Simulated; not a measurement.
Consider Ca3PbO.

The calculation's input:

```
crystal:
  lattice:
    - [4.8237263946, 0.0, 0.0]
    - [0.0, 4.8237263946, 0.0]
    - [0.0, 0.0, 4.8237263946]
  atoms:
    - { symbol: Ca, position: [0.0, 0.5, 0.5] }
    - { symbol: Ca, position: [0.5, 0.0, 0.5] }
    - { symbol: Ca, position: [0.5, 0.5, 0.0] }
    - { symbol: Pb, position: [0.0, 0.0, 0.0] }
    - { symbol: O, position: [0.5, 0.5, 0.5] }
basis:
  ecutwfc: 420
kpoints:
  mp_grid: { grid: [8, 8, 8] }
hamiltonian:
  xc: pbe
scf:
  occupations: { method: gaussian, width: 0.1 }
output:
  forces: true
  stress: true
  eigenvalues: true
  write_density: true
  write_potential: true
  elf: true
  volumetric_format: npy
```

Run with:

```sh
dft run input.yaml --threads 2 --pin off --max-ram 5120MiB --backend cpu --events-out ev --progress --plain --runs-dir out
```

Below, planes, directions and counts refer to the conventional cell (a = 4.82 Å, b = 4.82 Å, c = 4.82 Å, α = 90.00°, β = 90.00°, γ = 90.00°).

Space group Pm-3m; changed on purpose from its base cell (volume × 0.97).

Method: DFT PBE, scalar-relativistic, plane waves, PAW.

What can the converged valence pseudo-density and electron localisation function tell about the bonding?

Answer. Ca–O (2.41 Å): the density is about 0.25 e/Å³ at the midpoint; the ELF peaks at about 0.80 in the valence shell of O, 0.7 Å from its nucleus, and is about 0.10 at the midpoint: no shared electron pair shows on this line.
Ca–Pb (3.41 Å): ρ is about 0.13 e/Å³ halfway, with its minimum of 0.11 e/Å³ about 1.4 Å from Ca; the ELF peaks at about 0.55 in the valence shell of Pb, 1.5 Å from its nucleus, and drops to about 0.10 between the two atoms (no shared electron pair shows on this line).

Does the calculation make it a metal, or give it a gap?

Answer. It has no gap at the Fermi level at this level of theory.

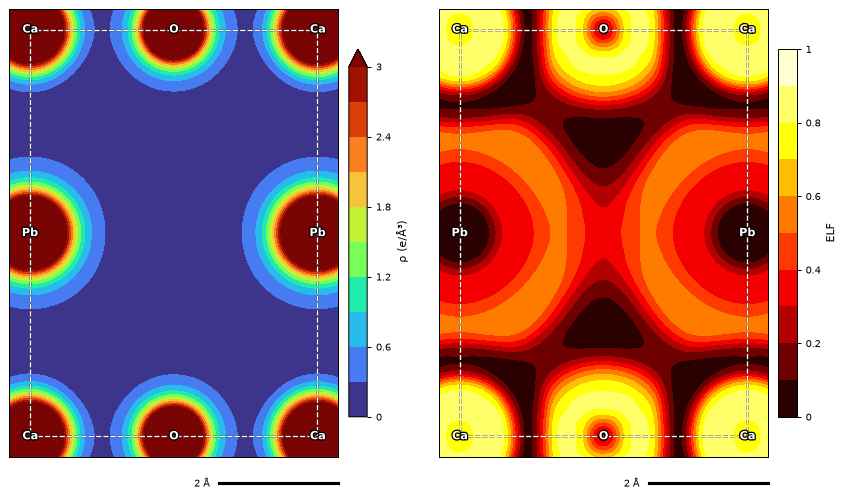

Computed valence pseudo-density and electron localisation function on the (011̄) plane of the conventional cell, in this order. 

The density is the valence pseudo-density of a PAW calculation; it isn't the true density close to the nuclei.

The PBE single point behind this (5 atoms in its input) took 10 s on 2 threads (processor not recorded). The program was a development build.
